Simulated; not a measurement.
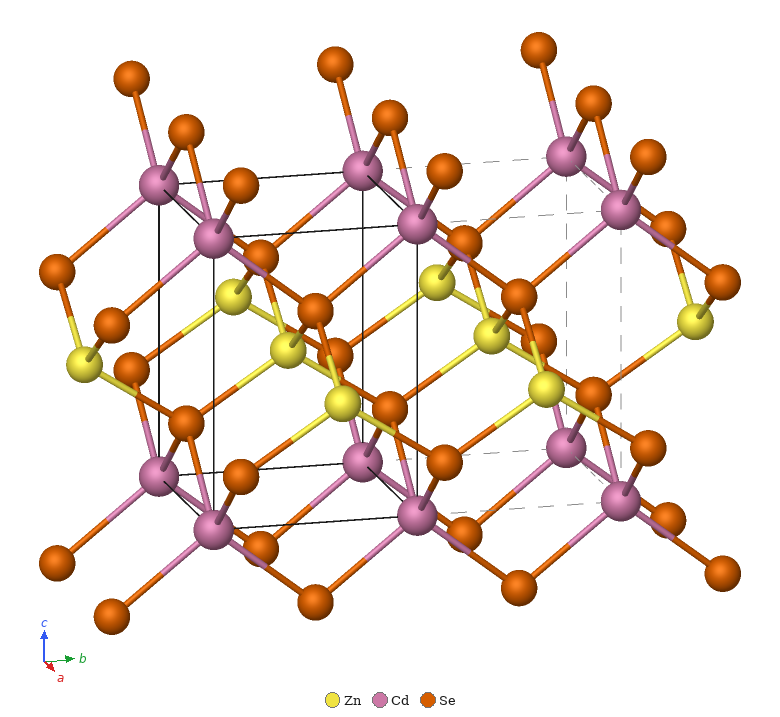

The compound is ZnCdSe₂ (space group P-4m2, No. 115), taken as the end point of a relaxation with DFT, LDA, plane waves, PAW.

Bonds are taken as Cd–Se below 2.9 Å and Se–Zn below 2.7 Å; no other contact counts. The graph is simplified in the usual way: terminal and isolated atoms are pruned, two-connected atoms become edges.

Question: What kind of net remains, and which atoms are its nodes?

Answer: A uninodal 4-connected, three-periodic net: Zn, Cd and Se are 4-connected nodes.

Question: Does the net have a name?

Answer: It is the dia net, known from diamond, zinc blende and cristobalite.

Question: Is the net interpenetrated?

Answer: It is a single net, without interpenetration.

Question: Give the point symbol of each node (shortest cycle at each angle).

Answer: Zn, Cd and Se: 6⁶.

Question: How many nodes does the smallest cycle have?

Answer: Six.

The simplified net, drawn on the atoms' positions. Nodes are coloured by element. Edges to nodes outside the piece are drawn as stubs.

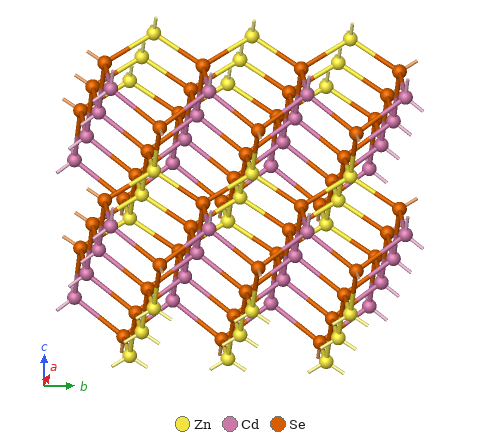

Timing: the LDA relaxation behind this (4 atoms in its input) took 17 s on 2 threads of Intel Xeon 6975P-C (Granite Rapids), with a peak memory of 0.44 GiB. The command was `dft run input.yaml --threads 2 --pin off --max-ram 2211MiB --backend cpu --events-out ev --progress --plain --runs-dir out`. The host was shared, so the time is rough. The program was a development build.
